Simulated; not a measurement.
Consider Ce.

Input file:

```
crystal:
  lattice:
    - [0.0, 2.5806, 2.5806]
    - [2.5806, 0.0, 2.5806]
    - [2.5806, 2.5806, 0.0]
  atoms:
    - { symbol: Ce, position: [0.0, 0.0, 0.0], spin: 1.0 }
hamiltonian:
  xc: pbesol
  pseudopotentials: { kind: paw }
magnetization:
  spin_polarized: true
kpoints:
  mp_grid: { grid: [9, 9, 9] }
scf:
  occupations: { method: fermi_dirac, width: 0.05 }
output:
  forces: true
  stress: true
  eigenvalues: true
  write_density: true
  write_potential: true
  elf: true
  volumetric_format: npy
```

Command:

```sh
dft run input.yaml --threads 2 --pin off --max-ram 5632MiB --backend cpu --events-out ev --progress --plain --runs-dir out
```

Below, planes, directions and counts refer to the conventional cell (a = 5.16 Å, b = 5.16 Å, c = 5.16 Å, α = 90.00°, β = 90.00°, γ = 90.00°).

Space group Fm-3m; computed pressure about −8 GPa in this cell; the SCF solution may not be the lowest one; no Hubbard U on the f states and no spin–orbit coupling; spin-polarised.

The calculation used Kohn-Sham DFT of a periodic cell, PBEsol, built-in PAW.

What can the converged valence pseudo-density, electron localisation function and spin density tell about the bonding?

Answer. Ce–Ce (3.65 Å): the density is about 0.11 e/Å³ at the midpoint; the ELF is about 0.10 at the midpoint: no shared electron pair shows on this line.
The largest spin moments sit on Ce: +0.7 μB (×4) in one cell of 4 atoms: parallel main moments, as they must be, since the calculation's own cell holds one magnetic site. The cell of the calculation (1 atoms) carries 0.8 μB of net spin moment.

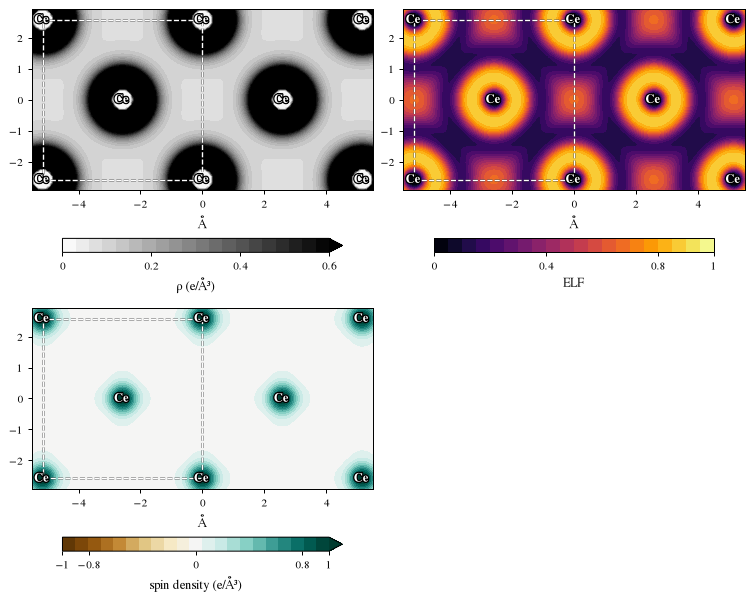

Computed valence pseudo-density, electron localisation function and spin density on the (010) plane of the conventional cell, in this order. 

In a PAW calculation such maps are meaningful between the atoms, not at the nuclei.

The PBEsol single point behind this took 3.1 s of wall time on 2 threads of Arm Neoverse V2, with a peak memory of 0.34 GiB. The host was shared, so the time is rough. The program was a development build.
